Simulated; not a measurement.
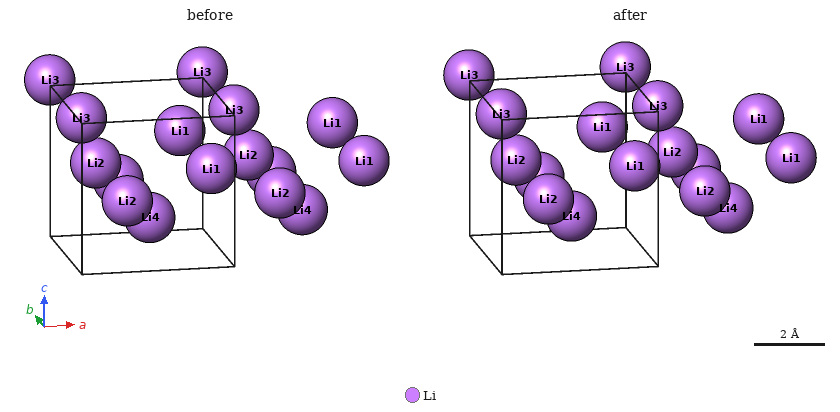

Left: a symmetric starting cell of Li. Right: the same structure after one change, at the same scale. A spheres-only model of the cell of the calculation, repeated 2 × 2 × 1 with one cell outlined, seen slightly off an axis.

Level of theory: DFT LDA, scalar-relativistic, plane waves, PAW. Set-up: plane-wave cutoff 420 eV; k-point mesh 10 × 10 × 10; occupations gaussian; smearing width 0.1 eV; no spin polarisation.

> Which change leads from the left to the right?

All lengths are scaled by +2.5 % (volume +7.7 %), the atoms keeping their fractional coordinates. No relaxation follows. The starting cell wasn't computed here and needn't be at equilibrium, so the pressure needn't be due to the change alone.

> What does the change do?

The pressure is −1.1 GPa (not all of it need come from the change, since the unchanged cell can be under pressure at this level too). The forces stay under 0.01 eV/Å. Among the bonded contacts that change: Li–Li 2.728 → 2.796 Å. The space group stays P2_13 (No. 198).

Time and hardware: the LDA single point behind this (4 atoms in its input) needed 10 s of wall time on one thread (processor not recorded). Command: `dft run input.yaml --threads 1 --pin off --max-ram 1331MiB --backend cpu --events-out ev --progress --plain --runs-dir out`. The program was a development build.
